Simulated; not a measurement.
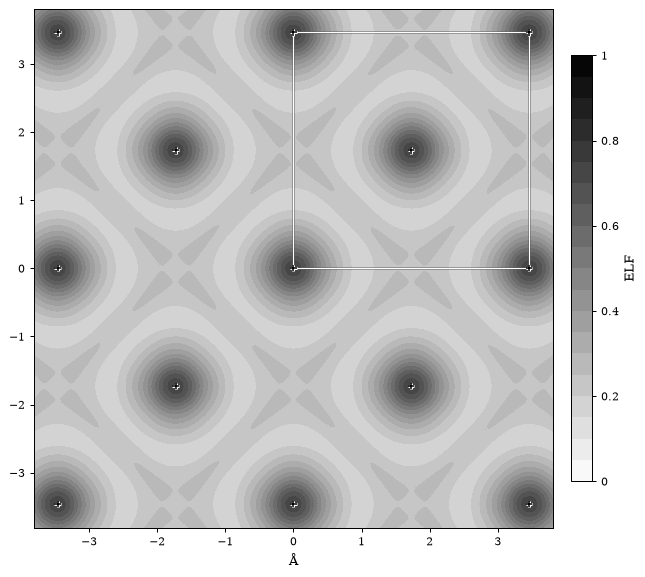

The ELF on a plane through atoms (crosses mark nuclei in the plane).

Method: DFT, PBEsol, PAW with the program's default frozen-core files, scalar-relativistic; relaxation of cell and atoms.

Candidates:
A. Ni, a = 3.46 Å, b = 3.46 Å, c = 3.46 Å, α = 90.00°, β = 90.00°, γ = 90.00°. Space group Fm-3m; spin-polarised.
B. LiPd, a = 2.74 Å, b = 2.74 Å, c = 4.15 Å, α = 90.00°, β = 90.00°, γ = 120.00°. Space group P-6m2; computed without spin polarisation.
C. LaI₂, a = 3.88 Å, b = 3.88 Å, c = 14.06 Å, α = 90.00°, β = 90.00°, γ = 90.00°. Space group I4/mmm; computed without spin polarisation.

**Which system is this?**

Candidate A: Ni on the (010) plane of the conventional cell, which holds Ni. Ni–Ni (2.45 Å): the ELF is about 0.25 at the midpoint; no localised pair shows between them.

Timing: 3 timed runs behind this (PBEsol relaxation) needed 12 to 50 s of wall time each, on 1 to 2 threads of various AMD EPYC and Arm Neoverse processors. The hosts were shared with other jobs. The program was a development build.
